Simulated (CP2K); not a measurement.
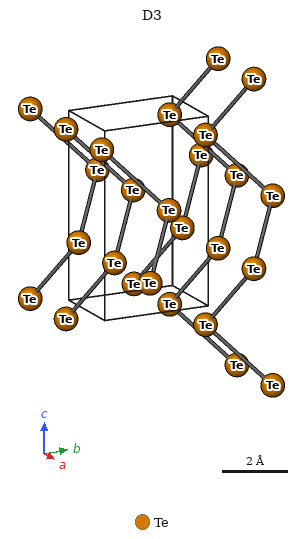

Crystalline Te (set up in P3_121), relaxed (cell and atoms) with several dispersion corrections. The picture shows the result with D3. The picture is a ball-and-stick view of the cell of the calculation, repeated 2 × 1 × 1 with one cell outlined, seen slightly off an axis.

Computed with CP2K 2026.2: PBE, GTH-PBE with UZH-DZVP basis. Set-up: k-point mesh 5 × 5 × 4; occupations fermi-dirac; smearing width 0.05 eV; optimiser BFGS; no spin polarisation.

```
dispersion correction  volume (Å³/atom)  a (Å)  c (Å)
                   D3            34.144  4.468  5.919
                   D2                 ?      ?      ?
                   D4            32.954  4.406  5.901
                 none            35.867  4.546  5.972
               D3(BJ)            32.987  4.408  5.900
```

> Fill in the missing row.

With D2 the volume falls between D3 (34.144) and none (35.867). The calculation gives 34.179 Å³/atom (a = 4.463 Å, c = 5.939 Å). In order of volume: D4 < D3(BJ) < D3 < D2 < none; the spread is 8.8 %.

Whether another phase lies lower wasn't checked.

Wall-clock times with 3 atoms in the input: PBE+D2 cell relaxation, 27 s; PBE+D3 cell relaxation, 49 s; PBE+D3(BJ) cell relaxation, 54 s; PBE+D4 cell relaxation, 70 s; PBE cell relaxation, 71 s. They ran on one thread of Arm Neoverse V1. The times give a sense of scale, and aren't a controlled comparison. The hosts were shared, so the times are rough.
